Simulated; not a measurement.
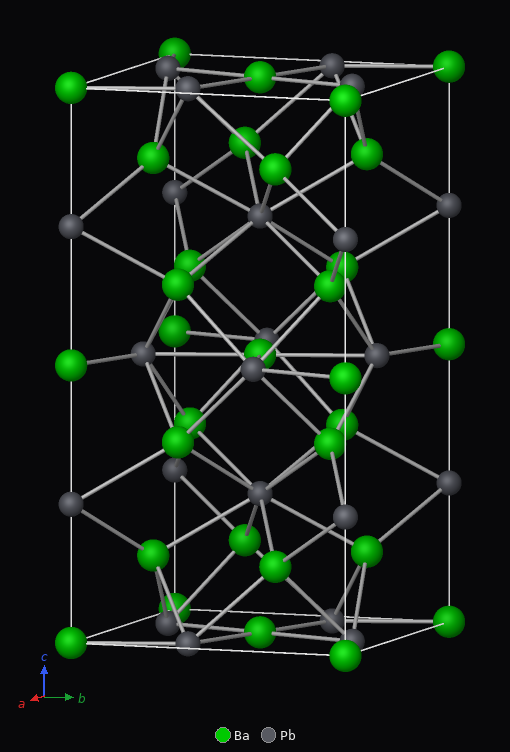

View slightly off an axis, drawn as a ball-and-stick model. One conventional unit cell is framed, with atoms on its boundary repeated.

The cell measures a = 9.152 Å, b = 9.152 Å, c = 17.461 Å, α = 90.00°, β = 90.00°, γ = 90.00°.

The composition is Ba$_{5}$Pb$_{3}$.

### Which of the Bravais lattices applies?

Body-centred tetragonal.

### Is the bonded network molecular, chain-like, layered or three-dimensional?

The bonds build a three-dimensional framework.

It goes back to a structure listed in the Materials Project. Earlier steps of the study may have refined or changed the cell and positions. It was run through an electronic-structure code as a DFT input.

Cost: the PBE single point behind this took 1.8 min of wall time on one thread of Intel Xeon Platinum 8259CL (Skylake/Cascade Lake). Shared host; development build.
